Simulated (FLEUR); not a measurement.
## A series of single points on Cu

System: Cu (1 atom in the cell).
Method: Kohn-Sham DFT of a periodic cell, LDA, all-electron, no spin polarisation (FLEUR MaX-R8.1 (later development tree)).

The 5 runs differ only in the geometry, by an even scaling of the cell at fixed fractional positions. The structure derives from a Materials Project entry.

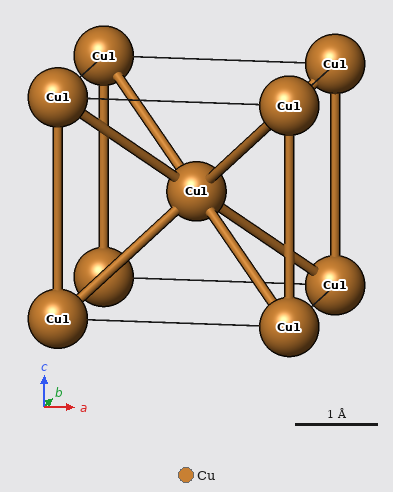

Figure 1. The structure of run 3 (ball-and-stick view of the cell 2 times as large as that of the calculation, set on its symmetry axes, seen slightly off an axis; atoms are numbered from 1 in the order of the input).

## Input of run 3
```
<?xml version="1.0" encoding="UTF-8" standalone="no"?>
<fleurInput fleurInputVersion="0.39">
   <comment>
      Cu                                                                                                  
   </comment>
   <calculationSetup>
      <cutoffs Kmax="4.64" Gmax="14.4" GmaxXC="14.4" numbands="0"/>
      <scfLoop itmax="60" minDistance="0.00001" maxIterBroyd="15" imix="Anderson" alpha="0.05" precondParam="0.0" spinf="2.0" sdNocoIR="T"/>
      <coreElectrons ctail="T" frcor="F" kcrel="0" coretail_lmax="0"/>
      <xcFunctional name="vwn" relativisticCorrections="F"/>
      <magnetism jspins="1"/>
      <soc l_soc="F" theta="0.0" phi="0.0" spav="F"/>
      <expertModes spex="0" secvar="F"/>
      <geometryOptimization l_f="F" forcealpha="1.0" forcemix="BFGS" epsdisp="0.00001" epsforce="0.00001"/>
      <ldaU l_linMix="F" mixParam="0.05" spinf="1.0"/>
   </calculationSetup>
   <cell>
      <bzIntegration valenceElectrons="19.0" mode="hist" fermiSmearingEnergy="0.00183747">
         <kPointListSelection listName="default-1"/>
         <!-- k-points included here -->
         <xi:include xmlns:xi="http://www.w3.org/2001/XInclude" href="kpts.xml"> </xi:include>
      </bzIntegration>
      <!-- symmetry operations included here -->
      <xi:include xmlns:xi="http://www.w3.org/2001/XInclude" href="sym.xml"> </xi:include>
      <bulkLattice scale="1.0000000000">
         <bravaisMatrix>
            <row-1>   -2.7264842292023674     2.7264842292023674     2.6004170656424486</row-1>
            <row-2>    2.7264842292023674    -2.7264842292023674     2.6004170656424486</row-2>
            <row-3>    2.7264842292023674     2.7264842292023674    -2.6004170656424486</row-3>
         </bravaisMatrix>
      </bulkLattice>
   </cell>
   <atomSpecies>
      <species name="Copper (Cu)" element="Cu" atomicNumber="29">
         <mtSphere radius="2.11" gridPoints="711" logIncrement="0.017"/>
         <atomicCutoffs lmax="9" lnonsphr="9"/>
         <electronConfig flipSpins="F">
            <coreConfig>(1s1/2) (2s1/2) (2p1/2) (2p3/2)</coreConfig>
            <valenceConfig>(3s1/2) (3p1/2) (3p3/2) (4s1/2) (3d3/2) (3d5/2)</valenceConfig>
            <stateOccupation state="(4s1/2)" spinUp="0.500000" spinDown="0.500000"/>
         </electronConfig>
         <energyParameters s="4" p="4" d="3" f="4"/>
         <lo type="SCLO" l="0" n="3" eDeriv="0"/>
         <lo type="SCLO" l="1" n="3" eDeriv="0"/>
         <lo type="SCLO" l="1" n="3" eDeriv="1"/>
         <lo type="SCLO" l="2" n="3" eDeriv="2"/>
         <lo type="SCLO" l="3" n="4" eDeriv="2"/>
      </species>
   </atomSpecies>
   <atomGroups>
      <atomGroup species="Copper (Cu)">
         <relPos label="                   1">.0000000000 .0000000000 .0000000000</relPos>
         <force calculate="T" relaxXYZ="TTT"/>
      </atomGroup>
   </atomGroups>
   <output dos="F" band="F" slice="F">
      <checks vchk="F" cdinf="F"/>
      <bandDOS minEnergy="-.5*Htr" maxEnergy="0.5*Htr" sigma="0.015" storeEVData="T"/>
      <vacuumDOS vacdos="F" integ="F" star="F" nstars="0" locx1="0.0" locy1="0.0" locx2="0.0" locy2="0.0" nstm="0" tworkf="0.0"/>
      <unfoldingBand unfoldBand="F" supercellX="1" supercellY="1" supercellZ="1"/>
      <plotting iplot="0" polar="F">
         <plot TwoD="T" vec1="  1.0  0.0  0.0" vec2="  0.0  1.0  0.0" vec3="  0.0  0.0  1.0" zero="  0.0  0.0  0.0" file="plot"/>
      </plotting>
      <chargeDensitySlicing numkpt="0" minEigenval="0.0" maxEigenval="0.0" nnne="0" pallst="F"/>
      <specialOutput eonly="F"/>
      <moessbauerParams electricFieldGradient="T" isomerShift="T" coreHyperfine="T" valenceHyperfine="T"/>
      <magneticCircularDichroism mcd="F" energyLo="-10.0" energyUp="0.0"/>
   </output>
  <!-- We include the file relax.xml here to enable relaxations (see documentation) -->
  <xi:include xmlns:xi="http://www.w3.org/2001/XInclude" href="relax.xml"> <xi:fallback/> </xi:include>
</fleurInput>
```

Command:
```bash
inpgen -f crystal.txt -profile fastHighL; fleur_MPI
```

Run 4 has the same physical settings and fractional positions; its lattice vectors (Å) are:
```
  -1.461780    1.461780    1.394190
   1.461780   -1.461780    1.394190
   1.461780    1.461780   -1.394190
```

## Results, with one run withheld

```tsv
run	volume per atom (Å³)	free energy per atom, from the lowest run given (meV)
1	10.771	0.84
2	11.000	0.00
3	11.458	13.71
4	11.916	?
5	12.146	64.35
```

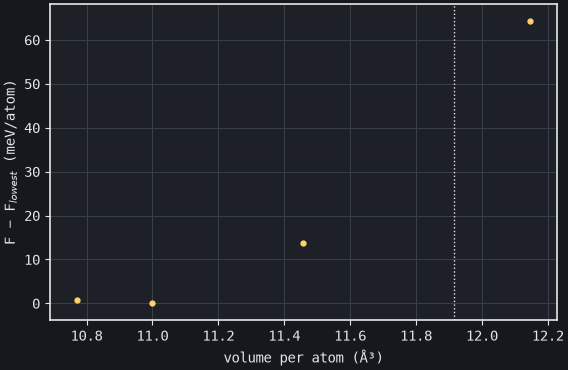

Figure 2. Free energy per atom of the runs given; the dotted line marks run 4.

Fit the runs given and predict run 4.

A quadratic polynomial in V^(−2/3) (the Birch–Murnaghan form), fitted to the 4 runs given, misses them by at most 0.11 meV per atom. With x = V^(−2/3) − 0.19831 Å⁻², it reads F = 7.7822 − 3259.8 x + 3.2994e+05 x² (meV per atom). At run 4 it gives 43.89 meV per atom, and the run itself gives 44.13. The fit has its minimum at 10.913 Å³ per atom, where V d²F/dV² gives 178 GPa. Cell shape and fractional positions are held, so this is the stiffness under even scaling; the relaxed bulk modulus wasn't computed.

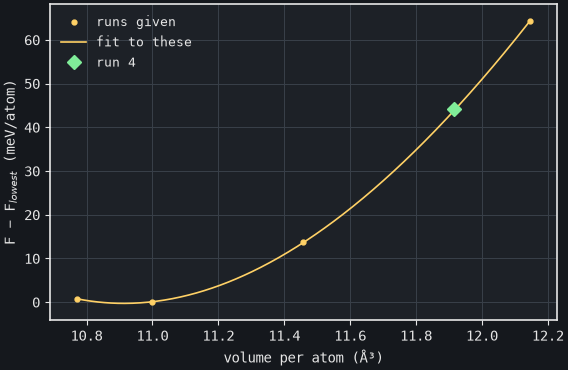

Figure 3. The fit and the withheld run.

## Output (run 4)
```
Welcome to FLEUR        (www.flapw.de)
      MaX-Release 8.1          (www.max-centre.eu)

 ========== k-point set info ==========
 Selected k-point list: default-1
 k-point list type: mesh
 13 x 13 x 13
 Number of k points: 196

 ------------Calculation Setup---------------------------
 Number of MPI-tasks      :            1
 Number of PE/node        :            1
 Number of OMP-threads    :            1
 Most efficient MPI parallelization for:
           1           2           4           7          14          28          49          98         196
 Additional eigenvalue parallelization possible
 Number of basis functions:          179
 Approximate size of matrices (H+S) per k-point:         0.000 GB
 --------------------------------------------------------

 Iteration:     1   Distance:      37.91209375 me/bohr^3

 Iteration:     2   Distance:      27.84817098 me/bohr^3

 Iteration:     3   Distance:       7.51014944 me/bohr^3

 Iteration:     4   Distance:       6.60973987 me/bohr^3

 Iteration:     5   Distance:       1.17412440 me/bohr^3

 Iteration:     6   Distance:       0.78960819 me/bohr^3

 Iteration:     7   Distance:       0.20027227 me/bohr^3

 Iteration:     8   Distance:       0.15511703 me/bohr^3

 Iteration:     9   Distance:       0.00426558 me/bohr^3

 Iteration:    10   Distance:       0.00411755 me/bohr^3

 Iteration:    11   Distance:       0.00045679 me/bohr^3

 Iteration:    12   Distance:       0.00002155 me/bohr^3

 Iteration:    13   Distance:       0.00007360 me/bohr^3

 Iteration:    14   Distance:       0.00000185 me/bohr^3

 ********************************************************************
 Run finished successfully
 Stop message:
   all done
 ********************************************************************
```

Time and hardware: 5 timed runs behind this (LDA equation of state) took 20 to 27 s of wall time each (median 25 s), on one thread of Intel Xeon Platinum 8488C (Sapphire Rapids). The hosts were shared with other jobs.
